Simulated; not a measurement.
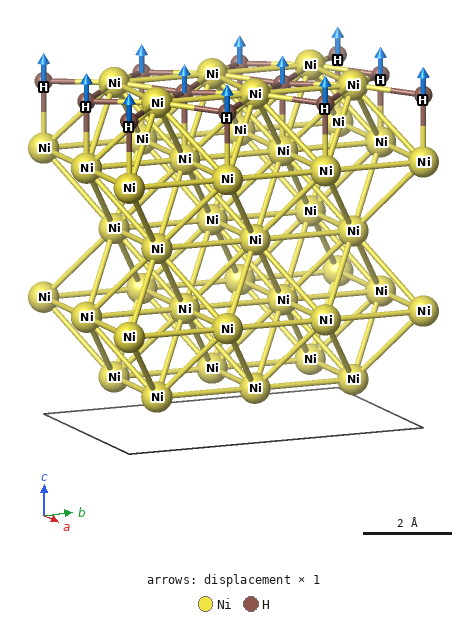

A constrained relaxation of a slab of composition Ni5H (cut from the Fm-3m phase). The starting structure is drawn; blue arrows show the displacements, at their true length.

Style: ball-and-stick. Shown: the 2 × 3 repeat of the cell, outlined in the plane, without the vacuum, slightly off an axis.

Case: H put over a Ni atom of a lower plane. The slab is the (1 0 0) face of Ni with H on it. 2 atoms are held fixed.

Level of theory: DFT PBEsol, scalar-relativistic, plane waves, PAW. (plane-wave cutoff 420 eV; k-point mesh 12 × 12 × 1; occupations gaussian; smearing width 0.1 eV; collinear spin; dipole correction; atoms relaxed in a fixed cell; force threshold 0.03 eV/Å; at most 70 steps)

Q: Atoms of which element are displaced furthest, and by how much?

A: Hydrogen: up to 0.66 Å, against 0.09 Å for nickel.

Q: Describe the change and its energy.

A: The largest move is that of the H atom, 0.66 Å along the normal (+c). By element the largest moves are H 0.66 Å, Ni 0.09 Å. The lattice vectors keep their values. Near-neighbour distances that change, for instance: H–Ni 1.566 → 2.254 Å, Ni–Ni 2.403 → 2.484 Å, H–Ni 1.734 → 1.795 Å, Ni–Ni 2.460 → 2.443 Å. Bond angles that change, for instance: Ni–H–Ni 173.4° → 149.4°, Ni–H–Ni 89.8° → 86.0°. After 5 accepted moves (6 points after the start) the energy has fallen by 0.386 eV per cell of the calculation. Largest force component left free by the constraints: 2 eV/Å at the start, 0.0015 eV/Å at the end. The line search rejected the trial step at point 5 of the run, counted from 0. The run took 4.4 min on 2 threads of Arm Neoverse V2, on a shared host, peak memory 0.72 GiB.

Limits of the set-up: the periodic images lie only 2.4 Å apart, so the values are limited by the cell's size.
